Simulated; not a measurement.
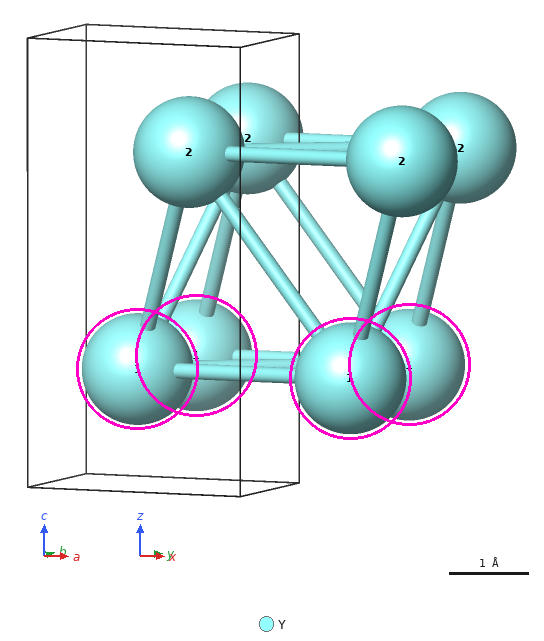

Crystalline Y (P6_3/mmc): Y1 (one in each cell of 2 atoms) is moved over the plane of the Cartesian directions [1 1 0] and z, all else fixed. The picture shows the reference cell. The ringed atoms are those of the scanned coordinate. Style: ball-and-stick. Shown: the cell of the calculation, repeated 2 × 2 × 1 with one cell outlined, nearly along the normal of the scanned plane.

These are results of DFT PBE, scalar-relativistic, plane waves, PAW, not measurements. Settings: plane-wave cutoff 420 eV; k-point mesh 18 × 18 × 8; occupations gaussian; smearing width 0.15 eV; no spin polarisation. Energies (free energies at the smearing named) are counted from the cell as listed in its source, which wasn't relaxed.

```
Y
1.0
     3.65150    0.00000    0.00000
    -1.82575    3.16229    0.00000
     0.00000    0.00000    5.74740
Y
2
Direct
  0.33333 0.66667 0.25000
  0.66667 0.33333 0.75000
```

Q: Predict the energy profile on a grid with rows −0.20, −0.10, 0.00, 0.10, 0.20 and columns −0.20, −0.10, 0.00, 0.10, 0.20 (displacement along [1 1 0] (Å); displacement along z (Å)).

A: Rows: displacement along [1 1 0] (Å); columns: displacement along z (Å); values in meV/cell.

```tsv
	−0.20	−0.10	0.00	0.10	0.20
−0.20	92.6	41.4	24.6	41.4	92.6
−0.10	73.7	22.8	6.1	22.8	73.7
0.00	67.4	16.6	0.0	16.6	67.4
0.10	73.5	22.6	5.9	22.6	73.5
0.20	90.9	39.6	22.7	39.6	90.9
```

In pairs of (displacement along [1 1 0] (Å); displacement along z (Å)): the lowest computed point lies at (0.00, 0.00) (0.0 meV/cell), the highest at (−0.20, −0.20), (−0.20, 0.20) (92.6 meV/cell).  Over the ranges scanned the energy rises more along the second axis, the displacement along z.

Run times: 15 of the runs behind this (PBE single point; inputs of 2 atoms) took 7.9 to 79 s of wall time each (median 56 s), on one thread of Arm Neoverse V1. Launch command: `dft run input.yaml --threads 1 --pin off --max-ram 2560MiB --backend cpu --events-out ev --progress --plain --runs-dir out`. The hosts were shared, so the times are rough. The program was a development build.
